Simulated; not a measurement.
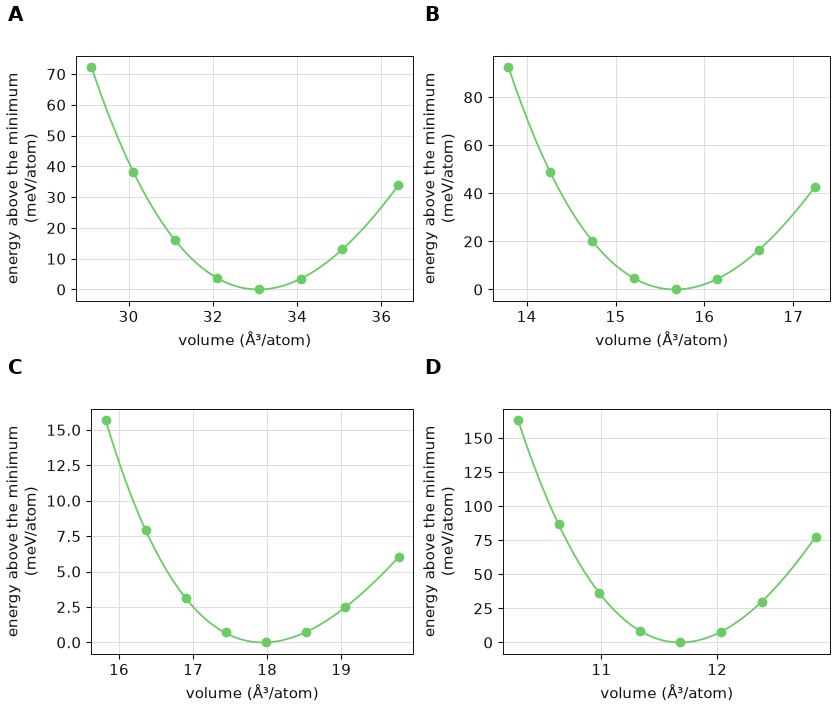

Each panel shows the energy above the minimum against volume for one of these solids: Ba₃PbO, Pm-3m (No. 221); Cr, P6_3/mmc (No. 194); CsBrF₆, R-3 (No. 148); MgPd, Pm-3m (No. 221).

How it was computed, with an electronic-structure code: third-order Birch-Murnaghan fit to density functional energies at scaled volumes of the given relaxed cell, shape and atoms relaxed at each volume (as far as symmetry leaves them free); energies count from the fitted minimum; plane waves with PAW datasets, Γ-centred k mesh. Level: r2SCAN, no spin polarisation.

Match the panels to the solids.

A is Ba₃PbO (energy above the minimum from 0.0 meV/atom to 72.3 meV/atom, V0 33.08 Å³/atom, B0 38.7 GPa); B is MgPd (energy above the minimum from 0.0 meV/atom to 92.6 meV/atom, V0 15.67 Å³/atom, B0 104 GPa); C is CsBrF₆ (energy above the minimum from 0.0 meV/atom to 15.7 meV/atom, V0 17.94 Å³/atom, B0 13.9 GPa); D is Cr (energy above the minimum from 0.0 meV/atom to 163.2 meV/atom, V0 11.68 Å³/atom, B0 250 GPa).

For Cr, limits of the calculation: no spin polarisation, a magnetic state may lie lower.

Timing: 31 of the runs behind this (inputs of 2 to 8 atoms) took 7 s to 2.2 min of wall time each (median 41 s), on 1 to 2 threads of Arm Neoverse V1 or Arm Neoverse V2. The hosts were shared, and the program was a development build.
